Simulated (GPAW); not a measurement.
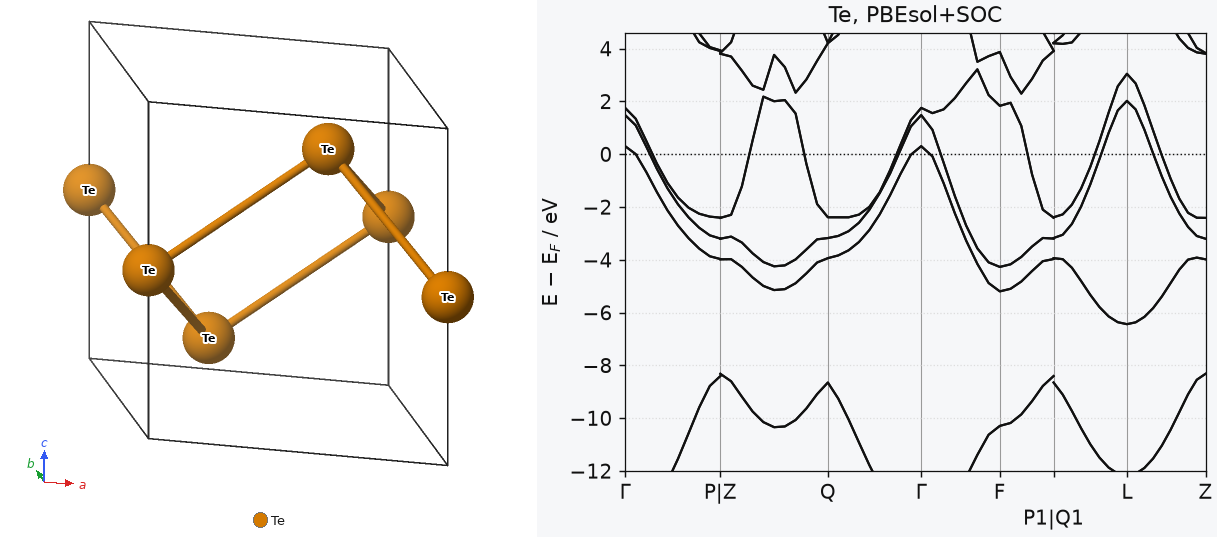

Band structure, beside the structure. Energies are counted from the Fermi level.

System: Te, space group R-3m, 1 atom in the primitive cell.

```cif
data_structure
_symmetry_space_group_name_H-M 'R-3m:H'
_symmetry_Int_Tables_number 166
_cell_length_a 4.6118
_cell_length_b 4.6118
_cell_length_c 5.0729
_cell_angle_alpha 90.000
_cell_angle_beta 90.000
_cell_angle_gamma 120.000
_cell_volume 93.44
loop_
_atom_site_label
_atom_site_type_symbol
_atom_site_symmetry_multiplicity
_atom_site_Wyckoff_symbol
_atom_site_fract_x
_atom_site_fract_y
_atom_site_fract_z
_atom_site_occupancy
Te1 Te 3 b 0.00000 0.00000 0.50000 1
```

Computed with GPAW: PBEsol, PAW data sets generated in the run's folder for this functional, spin-orbit coupling, no magnetisation, 7×7×7 k mesh, 600 eV cutoff, Fermi-Dirac smearing of 0.05 eV.

Is there a gap at the Fermi level?

Answer. A metal: 6 spinor bands cross the Fermi level along this path (the two partners of a degenerate pair count as two).

On which lines of the path do bands cross the Fermi level?

Answer. Bands cross the Fermi level on every line of the path.

Which levels at F lie nearest to the Fermi level?

Answer. At F the nearest levels lie 4.27 eV below and 1.84 eV above the Fermi level.

Spin-orbit coupling was added after a scalar SCF, so levels and gaps hold it while energy, forces, pressure and moments don't. This program's spin-orbit splittings come out too wide for heavy elements. The k mesh is thin for a metal, so its Fermi level is uncertain. This isn't the form of Te at room conditions, which is trigonal, of chains. Bands are joined in order of energy, so crossings between the computed points show as kinks or gaps. In reduced coordinates of the cell that was run, P is (0.468, −0.532, 0.468), Z is (0.5, −0.5, 0.5), Q is (0.436, 0.436, 0.436), F is (0.5, −0.5, 0), P1 is (0.532, −0.468, −0.468), Q1 is (0.564, −0.436, −0.436) and L is (0.5, 0, 0).

The PBEsol band structure behind this needed 27 s of wall time on one thread of Arm Neoverse N1. The host was shared with other jobs, which can slow a run.
